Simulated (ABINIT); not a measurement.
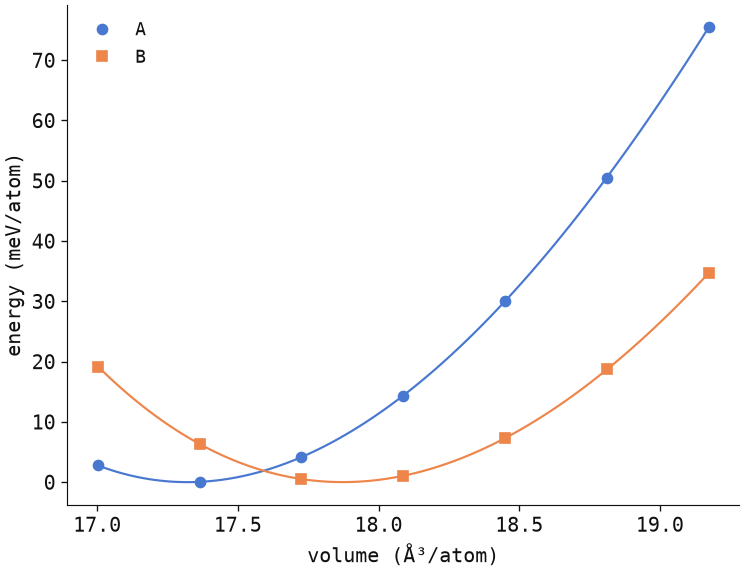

The figure compares two calculations of the energy against volume, each curve from its own zero. The first is for ZrS, space group Fm-3m (No. 225).

The cell holds 2 atoms.

Calculation (ABINIT 10.8.3): plane-wave DFT, no spin polarisation; energies at scaled volumes of the given cell, shape and fractions fixed, counted from the fit's minimum, third-order Birch-Murnaghan fit. Level: PBE.

```json
{"setting": "k mesh", "value": "9×9×9"}
{"setting": "occupations", "value": "Fermi–Dirac"}
{"setting": "smearing width", "value": "0.05 eV"}
{"setting": "potentials", "value": "JTH PAW PBE v2.0"}
{"setting": "wave cutoff", "value": "435.4 eV"}
{"setting": "program settings", "value": "ecut fine grid 870.764 eV"}
```

In the second, the level changes from PBE to WC. The second calculation uses wave cutoff 544.2277 eV and k mesh 9×9×9.

### Which of A and B is the second calculation, and what did the change do?

A. The equilibrium volume falls from 17.87 to 17.32 Å³/atom (−3.1 %) and the bulk modulus rises from 133 to 147 GPa (+11 %).

For both, limits of the calculation: pressures at fixed basis lie under the slope of the energies.

V0 and the bulk modulus come from third-order Birch–Murnaghan fits.

Wall times with 2 atoms in the input: PBE equation of state, 75 s on one thread of Arm Neoverse V1; WC equation of state, 89 s on one thread of Arm Neoverse V2. Launch command: `abinit run.abi > log 2>&1`. The times give a sense of scale, and aren't a controlled comparison. The hosts were shared with other jobs, which can slow a run.
